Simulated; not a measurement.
# Mending a single-point calculation on SiO$_{2}$

System: SiO$_{2}$ (9 atoms in the cell).
Method of run A: DFT, LDA, plane waves, PAW, PAW set soft_1, Ueff = 4 eV on Si f.

The structure derives from an entry of the Crystallography Open Database. Text and figures count atoms from 1; the logs count them from 0 in places.

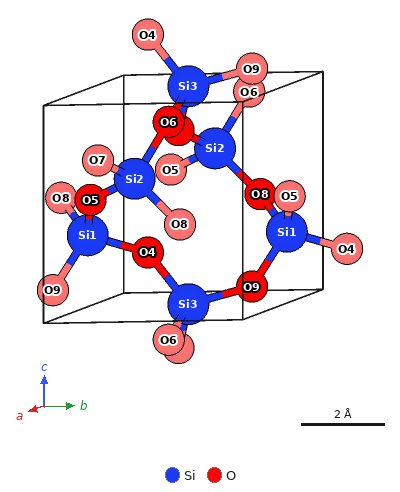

**Figure 1.** The structure as given in the input (ball-and-stick view of the cell of the calculation, seen slightly off an axis; neighbours outside the cell are drawn fainter; atoms are numbered from 1 in the order of the input).

**Input, run A**
```yaml
crystal:
  lattice:
    - [4.8649246827, 0.0, 0.0]
    - [-2.4324623414, 4.2131483627, 0.0]
    - [0.0, 0.0, 5.3638530568]
  atoms:
    - { symbol: Si, position: [0.4710472738, 0.0086279446, 0.3304799373] }
    - { symbol: Si, position: [-0.0013921667, 0.4573659478, 0.656294177] }
    - { symbol: Si, position: [0.5263118615, 0.5363319728, 0.0132258856] }
    - { symbol: O, position: [0.4176867313, 0.2891830054, 0.2395130994] }
    - { symbol: O, position: [0.7464548383, 0.1338236352, 0.5292077535] }
    - { symbol: O, position: [0.8588289864, 0.5721470732, 0.8957416357] }
    - { symbol: O, position: [0.2676661627, 0.3822676559, 0.7787309362] }
    - { symbol: O, position: [0.1581587966, 0.7492338398, 0.463619781] }
    - { symbol: O, position: [0.5582841577, 0.869261915, 0.0931867942] }
basis:
  ecutwfc: 520.0
kpoints:
  mp_grid: { grid: [6, 6, 4] }
hamiltonian:
  xc: lda
  pseudopotentials: { kind: paw, paw: { folder: soft_1 } }
  hubbard: { sites: [{ species: Si, l: f, u_eff: 4.0 }] }
scf:
  occupations: { method: gaussian, width: 0.05 }
  max_iter: 80
output:
  forces: true
  eigenvalues: true
  stress: true
```

Command:
```bash
dft run input.yaml --threads 2 --pin off --max-ram 4096MiB --backend cpu --events-out ev --progress --plain --runs-dir out
```

Hardware: 2 threads of Arm Neoverse N1, 98 GiB of memory available, shared host.

**Output (run A)**
```
Error: inconsistent input (hamiltonian.hubbard.sites[].l, hamiltonian.hubbard.sites[].shell): the file of Si doesn't list 4f, and it can't be added: PBE doesn't bind the shell 4f of the free atom, whose level lies at +1.08 eV. Type an atom or ion with it (hamiltonian.pseudopotentials.projection_atoms), take another file or name another shell
```

Q: What went wrong, and how is the input to be mended?

A: A setting was made wrong on purpose: a U on a shell that isn't there (`hamiltonian.hubbard`). The program refused the input: “inconsistent input (hamiltonian.hubbard.sites[].l, hamiltonian.hubbard.sites[].shell): the file of Si doesn't list 4f, and it can't be added: PBE doesn't bind the shell 4f of the free atom, whose level lies at +1.08 eV …”

A run of the same system that converges differs from this input as follows (lines with − go, lines with + come):
```diff
-  hubbard: { sites: [{ species: Si, l: f, u_eff: 4.0 }] }
-  max_iter: 80
+  write_density: true
+  write_potential: true
+  elf: true
+  volumetric_format: npy
```

**Output, shortened to warnings, some set-up lines, iterations and results (run B)**
```
Warning: [file] the record states the generating functional pbe (its physics header spells it `PBE`), which answers neither for hamiltonian.xc's functional nor for the lda family's — results may be inconsistent (PPs are generated against a specific XC)
Warning: [file] the record states the generating functional pbe (its physics header spells it `PBE`), which answers neither for hamiltonian.xc's functional nor for the lda family's — results may be inconsistent (PPs are generated against a specific XC)
Basis set: ecut = 520 eV, 2953 PW (Γ)
Symmetry: 1 space group operations
k-points: 76 of 144 (time reversal used)
Initial density: superposition of atomic densities (chi_scale 0.1, normalization cell, long waves kept (reshape's long-wave potential 0.02 eV rms))
[...]
SCF iter   1: F=—  HF=-5172.511439 eV  |F-HF|=—  |Δ(HF+E_count)|=         —  Δρ=1.27e-1  dr2=1.56e1  ethr=3.10e-3  ⟨swp⟩=6.6  Hψ=12886  notcnv=0  defer=40
SCF iter   2: F=—  HF=-5168.104794 eV  |F-HF|=—  |Δ(HF+E_count)|=    4.41e0  Δρ=4.35e-2  dr2=8.64e-1  ethr=3.10e-3  ⟨swp⟩=3.2  Hψ=5971  notcnv=0  defer=227
SCF iter   3: F=—  HF=-5167.917673 eV  |F-HF|=—  |Δ(HF+E_count)|=   1.87e-1  Δρ=2.07e-2  dr2=2.65e-1  ethr=1.80e-3  ⟨swp⟩=2.0  Hψ=2737  notcnv=0  defer=227
SCF iter   4: F=—  HF=-5167.858881 eV  |F-HF|=—  |Δ(HF+E_count)|=   5.88e-2  Δρ=2.80e-3  dr2=5.88e-3  ethr=5.52e-4  ⟨swp⟩=3.2  Hψ=4570  notcnv=0  defer=227
SCF iter   5: F=—  HF=-5167.858502 eV  |F-HF|=—  |Δ(HF+E_count)|=   3.79e-4  Δρ=1.20e-3  dr2=1.20e-3  ethr=1.22e-5  ⟨swp⟩=2.0  Hψ=4356  notcnv=0  defer=226
SCF iter   6: F=—  HF=-5167.858639 eV  |F-HF|=—  |Δ(HF+E_count)|=   1.37e-4  Δρ=4.40e-4  dr2=1.96e-4  ethr=2.49e-6  ⟨swp⟩=2.1  Hψ=3398  notcnv=0  defer=226
SCF iter   7: F=—  HF=-5167.858676 eV  |F-HF|=—  |Δ(HF+E_count)|=   3.76e-5  Δρ=1.22e-4  dr2=1.82e-5  ethr=4.08e-7  ⟨swp⟩=2.7  Hψ=3698  notcnv=0  defer=226
SCF iter   8: F=—  HF=-5167.858678 eV  |F-HF|=—  |Δ(HF+E_count)|=   1.87e-6  Δρ=7.96e-5  dr2=5.17e-6  ethr=3.79e-8  ⟨swp⟩=2.0  Hψ=3663  notcnv=0  defer=226
SCF iter   9: F=-5167.858677 eV  HF=-5167.858677 eV  |F-HF|=4.83e-10  |Δ(HF+E_count)|=   1.27e-6  Δρ=6.91e-6  dr2=3.48e-8  ethr=2.08e-10  ⟨swp⟩=19.4  Hψ=24575  notcnv=0
SCF 1 converged in 9 iterations: F = -5167.858677 eV  dr2 = 3.48e-8
SCF converged after 9 iterations
Free energy (F): -5167.858677 eV
Harris-Foulkes:  -5167.858677 eV  (|F-HF|=4.83e-10)
Internal energy: -5167.858677 eV  (E = F + TS)
E sigma→0 (E₀):  -5167.858677 eV
Fermi energy:    5.417009 eV
--- Per-component energies (eV) ---
  E_band       = -204.991571
  E_kinetic    = 1158.795817
  E_local      = -2843.645408  (includes V_loc(G=0)·N_el)
  E_nonlocal   = 397.496505
  E_hartree    = 1027.781041
  E_xc         = -592.826750
  E_vxc        = -690.668676  (∫ρ·V_xc dr)
  E_paw        = -2373.461275  (= ΣΔE_a)
  E_vpaw       = -282.529038  (= ΣTr[D̂ρ^β])
  E_aug_tail   = 0.001364  (compensation charges beyond the density's cutoff)
  E_ewald      = -1942.834494
  E_core_change = 0.834521  (= ΣΔE_core)
  E_smearing   = -0.000000  (= −TS)
  E_closure    = -0.000000  (closes the sum)
  Σ components = -5167.858677   (vs F -5167.858677, Δ=0.00e0)
--- Forces (eV/Å), atoms counted from 1 ---
  atom   1  Si    -0.46437028    -0.18845812    -0.19777608
  atom   2  Si     0.86729057     0.85199585     2.73151952
  atom   3  Si     0.72833324    -0.68217146    -2.89813767
  atom   4  O     -0.68189679     0.74268089    -0.03188533
  atom   5  O      0.60079543     0.26631680     0.48704930
  atom   6  O     -0.49618037    -0.39082239    -0.54642001
  atom   7  O     -0.51606860     0.90121700     0.59090706
  atom   8  O     -0.68194600    -1.03735489     0.16227006
  atom   9  O      0.64401249    -0.46338679    -0.29753291
  max |Σ_I F_I| component: 3.03e-5 eV/Å
--- Stress (GPa, compression-positive) ---
       -3.860899       2.341871       2.143507
        2.341871       2.697578      -1.006076
        2.143506      -1.006076      -1.517754
  P = ⅓ Tr σ = -0.8937 GPa (-8.937 kbar)
```

**The two runs side by side**

| quantity | run A | run B |
| --- | --- | --- |
| outcome | refused | converged |
| free energy per atom (eV) | – | −574.2065 |
| gap on the mesh (eV) | – | 5.46 |
| pressure (GPa) | – | −0.89 |
| volume per atom (Å³) | – | 12.22 |
| largest force (eV/Å) | – | 3.065 |
| SCF iterations | – | 9 |
| irreducible k-points | – | 76 |
| plane waves at Γ | – | 2953 |

Notes on run B: The program warns: the PAW datasets were made with another functional.
